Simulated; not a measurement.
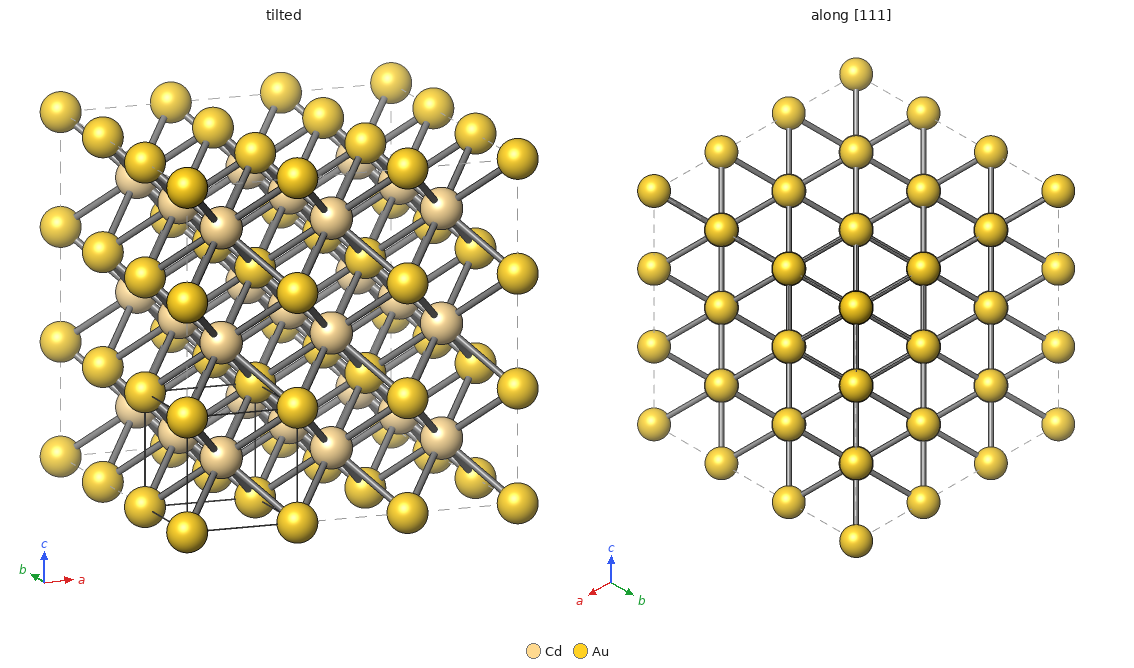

Ball-and-stick drawing of the structure, looking slightly off an axis and along [111]. A 3×3×3 array of cells is drawn; the conventional unit cell has the solid edges.

- It has the composition CdAu.
- It is primitive cubic, space group Pm-3m (No. 221).
- The structure is of the kind named caesium chloride (CsCl, B2) type.
- In the cell are 1 Cd, 1 Au, which makes 1 formula unit.
- The neighbours of Cd are eight Au in a cubic arrangement. The coordination shell of Au holds eight Cd in a cubic arrangement.
- The bonds build a three-dimensional framework.

Provenance: a measured structure from the Crystallography Open Database. It was relaxed with DFT PBE, scalar-relativistic, plane waves, PAW under a constraint or pressure on the cell, so some stress remains.

At this level of theory the cell isn't at rest (compressed, at 20 GPa), so its distances can differ from those at equilibrium, the more so the softer the solid.

The run behind this (2 atoms in its input) took 22 s of wall time on one thread (processor not recorded). The program was a development build.
